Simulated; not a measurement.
# TiSe2 (P-3m1) in the unnamed code: convergence with smearing width

Aim: find how far smearing width must go before the results for TiSe2 settle, at PBE. This setting moves, with any that are tied to it; all else stays.

The COD entry that gives the cell may itself be a prediction, so a difference from it is no test against experiment.

Program: the unnamed code. These are calculated values, not measurements. Logs are shortened: lines on timing, memory, paths and dates and some standing lists are left out, and cuts for length are marked.

**1. The crystal as given**

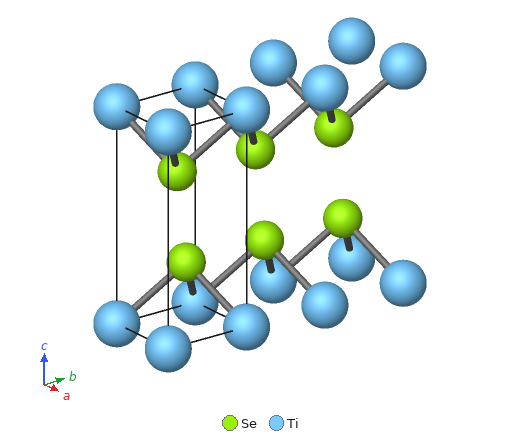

The structure, seen slightly off an axis (selenium green, titanium blue).

**2. With smearing width 0.3 eV**

The input, input.yaml:

```yaml
crystal:
  lattice:
    - [3.536, 0.0, 0.0]
    - [-1.768, 3.0622658278, 0.0]
    - [0.0, 0.0, 6.004]
  atoms:
    - { symbol: Se, position: [0.6666666667, 0.3333333333, 0.7448] }
    - { symbol: Se, position: [0.3333333333, 0.6666666667, 0.2552] }
    - { symbol: Ti, position: [0.0, 0.0, 0.0] }
hamiltonian:
  xc: pbe
  pseudopotentials: { kind: paw, source: jth }
kpoints:
  mp_grid: { grid: [7, 7, 4] }
scf:
  occupations: { method: fermi_dirac, width: 0.3 }
output:
  forces: true
  stress: true
  eigenvalues: true
```

Potentials or basis: JTH PAW.

The run is started by

```
dft run input.yaml --threads 2 --pin off --max-ram 5632MiB --backend cpu --events-out ev --progress --plain --runs-dir out
```

The log of the run:

```text
Warning: the checks of this Se dataset prove no rule for summing its radial tables, as where they were carried onto another mesh than they were made on, and Gregory's rule is taken, under which a leading mesh point left out moves its sums only by what lay on the interval it spanned. That does not make them correct, and they differ from Quantum ESPRESSO's on this file; a re-export a fraction of a mesh step off can move them. hamiltonian.pseudopotentials.radial_quadrature: simpson_from_first_knot sums it by `pw.x`'s rule; on a PAW file no value gives `pw.x`'s numbers. What more to know: hamiltonian.pseudopotentials.radial_quadrature, in the input reference
Warning: the checks of this Ti dataset prove no rule for summing its radial tables, as where they were carried onto another mesh than they were made on, and Gregory's rule is taken, under which a leading mesh point left out moves its sums only by what lay on the interval it spanned. That does not make them correct, and they differ from Quantum ESPRESSO's on this file; a re-export a fraction of a mesh step off can move them. hamiltonian.pseudopotentials.radial_quadrature: simpson_from_first_knot sums it by `pw.x`'s rule; on a PAW file no value gives `pw.x`'s numbers. What more to know: hamiltonian.pseudopotentials.radial_quadrature, in the input reference
Warning: RAYON_NUM_THREADS=2 ignored (pool sized by the plan → 2); use --threads N
band count auto-derived: 17 (N_el = 24.0; filled up to band 12; 16 by the electrons, moments and atoms)
Engine: dft, x86_64-unknown-linux-gnu
Pseudopotentials: kind: paw
Pseudopotential: Se, paw, valence charge 6, recommended cutoff 270 eV (normal), Se.paw
Pseudopotential: Ti, paw, valence charge 12, recommended cutoff 1230 eV (normal), Ti.paw
Functional definition: PBE
  parameter kappa = 0.804
  parameter beta = 0.06672455060314922
  exchange = pbe_x(kappa = kappa, mu = beta*pi^2/3)
  correlation = pbe_c(beta = beta)
Crystal: 3 atoms, lattice volume = 65.012 Å³
Basis set: ecut = 1230 eV, 6365 PW (Γ), exchange–correlation on 100×100×180 points (8 copies of the dense FFT grid, shifted against one another)
Bands: 17, of which v1, the nominal top of the filled ones, is band 12 counted from 1 (11 counted from 0)
Symmetry: 12 space group operations
Space group: P-3m1 (ITA 164), of the structure as read, at distance tolerance 4.0e-5 Å
k-points: 28 of 196
Non-local potential: Se, projectors of the file, l = 0: 2, l = 1: 2
Non-local potential: Ti, projectors of the file, l = 0: 2, l = 1: 2, l = 2: 2
PAW form: soft (Blöchl's): semilocal exchange-correlation on the pseudo side does not see the compensation charge
PAW one-centre angular grid: Se, 110 points (default); XC on 96 Gauss nodes
PAW one-centre angular grid: Ti, 590 points (default); XC on 64 Gauss nodes
Initial density: superposition of atomic densities (chi_scale 0.1, normalization cell, long waves kept (reshape's long-wave potential 0.06 eV rms))
Initial wavefunctions: pseudopotential atomic-orbital guess
Functional: x = pbe(κ = 0.804, μ = 0.2195149727645171), c = pbe(β = 0.06672455060314922)
SCF iter   1: F=—  HF=-7655.425191 eV  |F-HF|=—  |Δ(HF+E_count)|=         —  Δρ=4.97e-2  dr2=2.82e0  ethr=3.10e-3  ⟨swp⟩=8.3  Hψ=3216  notcnv=0
preconditioner: auto → Kerker (q_TF=auto, 2.311 Å⁻¹)  [metal: Δε(μ)=0.507 eV  Ē_g=7.660 eV  σ=0.300 eV  W_gap=0.36  n_scr=22 (ndim 8)  ℏωp=18.4 eV  f_vac=0.000  D(μ)=0.91/eV (n_scr^D=2)]
SCF iter   2: F=—  HF=-7654.955530 eV  |F-HF|=—  |Δ(HF+E_count)|=   4.70e-1  Δρ=3.02e-2  dr2=1.25e0  ethr=3.10e-3  ⟨swp⟩=2.4  Hψ=860  notcnv=0
SCF iter   3: F=—  HF=-7654.615839 eV  |F-HF|=—  |Δ(HF+E_count)|=   3.40e-1  Δρ=6.03e-3  dr2=6.18e-2  ethr=3.10e-3  ⟨swp⟩=2.8  Hψ=923  notcnv=0
SCF iter   4: F=—  HF=-7654.612326 eV  |F-HF|=—  |Δ(HF+E_count)|=   3.51e-3  Δρ=2.34e-3  dr2=9.31e-3  ethr=2.58e-4  ⟨swp⟩=1.4  Hψ=573  notcnv=0
SCF iter   5: F=—  HF=-7654.612016 eV  |F-HF|=—  |Δ(HF+E_count)|=   3.10e-4  Δρ=9.72e-4  dr2=7.57e-4  ethr=3.88e-5  ⟨swp⟩=3.0  Hψ=985  notcnv=0
SCF iter   6: F=—  HF=-7654.612217 eV  |F-HF|=—  |Δ(HF+E_count)|=   2.01e-4  Δρ=1.81e-4  dr2=2.90e-5  ethr=3.15e-6  ⟨swp⟩=2.6  Hψ=881  notcnv=0
SCF iter   7: F=—  HF=-7654.612305 eV  |F-HF|=—  |Δ(HF+E_count)|=   8.79e-5  Δρ=5.72e-5  dr2=3.41e-6  ethr=1.21e-7  ⟨swp⟩=2.1  Hψ=684  notcnv=0
SCF iter   8: F=—  HF=-7654.612311 eV  |F-HF|=—  |Δ(HF+E_count)|=   5.76e-6  Δρ=1.17e-5  dr2=1.14e-7  ethr=1.42e-8  ⟨swp⟩=2.0  Hψ=697  notcnv=0
SCF iter   9: F=-7654.612311 eV  HF=-7654.612311 eV  |F-HF|=3.28e-9  |Δ(HF+E_count)|=   1.34e-7  Δρ=2.16e-6  dr2=3.69e-9  ethr=4.17e-10  ⟨swp⟩=6.0  Hψ=2196  notcnv=0
SCF 1 converged in 9 iterations: F = -7654.612311 eV  dr2 = 3.69e-9
SCF converged after 9 iterations
Free energy (F): -7654.612311 eV
Harris-Foulkes:  -7654.612311 eV  (|F-HF|=3.28e-9)
Internal energy: -7654.226922 eV  (E = F + TS)
E sigma→0 (E₀):  -7654.419616 eV
Entropy (-TS):   -0.385389 eV (-128.463 meV/atom)
Fermi energy:    7.853655 eV
--- Per-component energies (eV) ---
  E_band       = -209.199876
  E_kinetic    = 395.593633
  E_local      = -1547.691156  (includes V_loc(G=0)·N_el)
  E_nonlocal   = 120.492733
  E_hartree    = 625.506848
  E_xc         = -432.538743
  E_vxc        = -294.306434  (∫ρ·V_xc dr)
  E_paw        = -5475.147424  (= ΣΔE_a)
  E_vpaw       = -134.302120  (= ΣTr[D̂ρ^β])
  E_aug_tail   = 0.000001  (compensation charges beyond the density's cutoff)
  E_ewald      = -1340.442813
  E_smearing   = -0.385389  (= −TS)
  E_closure    = 0.000000  (closes the sum)
  Σ components = -7654.612311   (vs F -7654.612311, Δ=0.00e0)
--- Forces (eV/Å), atoms counted from 1 ---
  atom   1  Se    -0.00000000     0.00000000    -0.14928226
  atom   2  Se     0.00000000    -0.00000000     0.14928226
  atom   3  Ti     0.00000000    -0.00000000     0.00000000
  max |Σ_I F_I| component: 9.25e-18 eV/Å
--- Stress (GPa, compression-positive) ---
        1.479120       0.000000      -0.000000
        0.000000       1.479120      -0.000000
       -0.000000      -0.000000       2.800623
  P = ⅓ Tr σ = 1.9196 GPa (19.196 kbar)
--- Band table (eV; the first three rows and the last of 28) ---
  k-point 0: bands = ["-49.4999", "-25.7280", "-25.7276", "-25.7276", "-6.0063", "-4.5767", "2.6101", "5.6827", "5.6827", "8.1295", "8.4248", "8.4248", "8.5174", "8.5174", "8.6961", "11.3248", "11.3248"]
  k-point 1: bands = ["-49.4999", "-25.7281", "-25.7276", "-25.7276", "-5.8615", "-4.8130", "3.1774", "5.7100", "5.7100", "6.7877", "8.3108", "8.3108", "8.5113", "8.5113", "9.1417", "11.4904", "11.4904"]
  k-point 2: bands = ["-49.4999", "-25.7281", "-25.7276", "-25.7276", "-5.6094", "-5.1511", "4.2043", "5.3752", "5.7386", "5.7386", "8.2054", "8.2054", "8.5022", "8.5022", "9.2634", "11.6543", "11.6543"]
  k-point 27: bands = ["-49.4918", "-25.7988", "-25.7755", "-25.7075", "-4.3231", "-4.2652", "3.4925", "3.6114", "4.6072", "4.9838", "5.9283", "5.9398", "9.0387", "9.2048", "9.5337", "11.0796", "11.6565"]
```

Run time: 2.4 s. Hardware: 2 threads of AMD EPYC 9R14 (Zen 4), shared host; peak memory 0.64 GiB.

What came out:

- Free energy: -7654.6123 eV
- Pressure: 1.9 GPa
- Largest force: 0.149 eV/Å
- Band gap on the k mesh: none (metal or under the smearing width)

**3. With smearing width 0.2 eV**

input.yaml, as its differences from that of step 2:

```diff
@@ -15,3 +15,3 @@
 scf:
-  occupations: { method: fermi_dirac, width: 0.3 }
+  occupations: { method: fermi_dirac, width: 0.2 }
 output:
```

Potentials or basis: JTH PAW.

The run is started by

```
dft run input.yaml --threads 2 --pin off --max-ram 5632MiB --backend cpu --events-out ev --progress --plain --runs-dir out
```

Wall time 2.7 s (2 threads of AMD EPYC 9R14 (Zen 4), shared host); peak memory 0.61 GiB.

What came out:

* Free energy: -7654.5140 eV
* Pressure: 1.6 GPa
* Largest force: 0.111 eV/Å
* Band gap on the k mesh: none (metal or under the smearing width)

**4. With smearing width 0.15 eV**

input.yaml, as its differences from that of step 3:

```diff
@@ -15,3 +15,3 @@
 scf:
-  occupations: { method: fermi_dirac, width: 0.2 }
+  occupations: { method: fermi_dirac, width: 0.15 }
 output:
```

The run is started by

```
dft run input.yaml --threads 2 --pin off --max-ram 5632MiB --backend cpu --events-out ev --progress --plain --runs-dir out
```

Wall time 2.6 s (2 threads of AMD EPYC 9R14 (Zen 4), shared host); peak memory 0.63 GiB.

What came out:

```
Free energy            : -7654.4845 eV
Pressure               : 1.6 GPa
Largest force          : 0.098 eV/Å
Band gap on the k mesh : none (metal or under the smearing width)
```

**5. With smearing width 0.1 eV**

input.yaml, as its differences from that of step 4:

```diff
@@ -15,3 +15,3 @@
 scf:
-  occupations: { method: fermi_dirac, width: 0.15 }
+  occupations: { method: fermi_dirac, width: 0.1 }
 output:
```

The run is started by

```
dft run input.yaml --threads 2 --pin off --max-ram 5632MiB --backend cpu --events-out ev --progress --plain --runs-dir out
```

It took 2.4 s on 2 threads of AMD EPYC 9R14 (Zen 4), shared host; peak memory 0.63 GiB.

Results:

| Quantity | Value |
| --- | --- |
| Free energy | -7654.4649 eV |
| Pressure | 1.5 GPa |
| Largest force | 0.092 eV/Å |
| Band gap on the k mesh | none (metal or under the smearing width) |

**6. With smearing width 0.05 eV**

input.yaml, as its differences from that of step 5:

```diff
@@ -15,3 +15,3 @@
 scf:
-  occupations: { method: fermi_dirac, width: 0.1 }
+  occupations: { method: fermi_dirac, width: 0.05 }
 output:
```

Potentials or basis: JTH PAW.

The run is started by

```
dft run input.yaml --threads 2 --pin off --max-ram 5632MiB --backend cpu --events-out ev --progress --plain --runs-dir out
```

Run time: 2.5 s. Hardware: 2 threads of AMD EPYC 9R14 (Zen 4), shared host; peak memory 0.62 GiB.

Results (log left out):

| Quantity | Value |
| --- | --- |
| Free energy | -7654.4526 eV |
| Pressure | 1.5 GPa |
| Largest force | 0.094 eV/Å |
| Band gap on the k mesh | none (metal or under the smearing width) |

**7. With smearing width 0.025 eV**

input.yaml, as its differences from that of step 6:

```diff
@@ -15,3 +15,3 @@
 scf:
-  occupations: { method: fermi_dirac, width: 0.05 }
+  occupations: { method: fermi_dirac, width: 0.025 }
 output:
```

The run is started by

```
dft run input.yaml --threads 2 --pin off --max-ram 5632MiB --backend cpu --events-out ev --progress --plain --runs-dir out
```

It took 2.9 s on 2 threads of AMD EPYC 9R14 (Zen 4), shared host; peak memory 0.64 GiB.

The run converged. Its results:

| Quantity | Value |
| --- | --- |
| Free energy | -7654.4491 eV |
| Pressure | 1.5 GPa |
| Largest force | 0.095 eV/Å |
| Band gap on the k mesh | none (metal or under the smearing width) |

**8. With smearing width 0.01 eV**

input.yaml, as its differences from that of step 7:

```diff
@@ -15,3 +15,3 @@
 scf:
-  occupations: { method: fermi_dirac, width: 0.025 }
+  occupations: { method: fermi_dirac, width: 0.01 }
 output:
```

The run is started by

```
dft run input.yaml --threads 2 --pin off --max-ram 5632MiB --backend cpu --events-out ev --progress --plain --runs-dir out
```

Run time: 2.5 s. Hardware: 2 threads of AMD EPYC 9R14 (Zen 4), shared host; peak memory 0.63 GiB.

The run converged. Its results:

```yaml
Free_energy: -7654.4480 eV
Pressure: 1.5 GPa
Largest_force: 0.096 eV/Å
Band_gap_on_the_k_mesh: none (metal or under the smearing width)
```

**9. With smearing width 0.005 eV**

input.yaml, as its differences from that of step 8:

```diff
@@ -15,3 +15,3 @@
 scf:
-  occupations: { method: fermi_dirac, width: 0.01 }
+  occupations: { method: fermi_dirac, width: 0.005 }
 output:
```

Potentials or basis: JTH PAW.

The run is started by

```
dft run input.yaml --threads 2 --pin off --max-ram 5632MiB --backend cpu --events-out ev --progress --plain --runs-dir out
```

It took 2.6 s on 2 threads of AMD EPYC 9R14 (Zen 4), shared host; peak memory 0.63 GiB.

It converged, with:

| Property | Result |
| --- | --- |
| Free energy | -7654.4477 eV |
| Pressure | 1.5 GPa |
| Largest force | 0.096 eV/Å |
| Band gap on the k mesh | none (metal or under the smearing width) |

**10. Result**

```
smearing width  energy less the tightest run, at zero smearing (meV/atom)  pressure (GPa)  largest force (eV/Å)  SCF cycles  CPU time (s)  peak memory (GiB)
        0.3 eV                                                       9.30            1.92                 0.149           9           4.2               0.64
        0.2 eV                                                       1.41            1.64                 0.111           9           4.6               0.61
       0.15 eV                                                      -0.26            1.57                 0.098           8           4.6               0.63
        0.1 eV                                                      -0.60            1.52                 0.092           9           4.2               0.63
       0.05 eV                                                      -0.19            1.49                 0.094           9           4.4               0.62
      0.025 eV                                                      -0.15            1.49                 0.095           9           5.2               0.64
       0.01 eV                                                      -0.05            1.48                 0.096           9           4.3               0.63
      0.005 eV                                                       0.00            1.47                 0.096           9           4.8               0.63
```

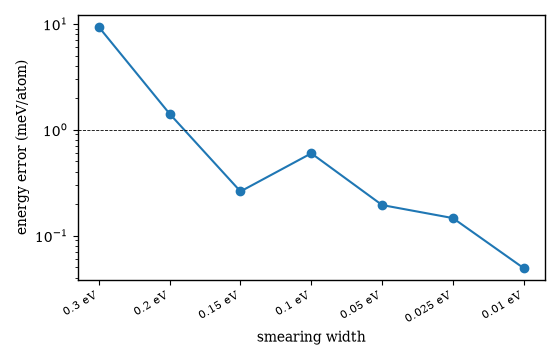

Size of the energy error against the tightest run, which is left out; errors under 0.01 meV/atom are drawn at 0.01, and the dashed line marks 1 meV/atom.

Against the tightest run, the energy stays within 1 meV/atom from 0.15 eV on; the pressure stays within 0.1 GPa from 0.15 eV on; the largest force stays within 0.005 eV/Å from 0.15 eV on. Narrower smearing needs a denser k mesh, so at a fixed mesh the narrowest width isn't the most accurate. The tightest run that finished is the yardstick and may itself not be fully converged.

Caveats: this functional lacks dispersion, which binds the layers, so pressure and spacing across them come out too large.
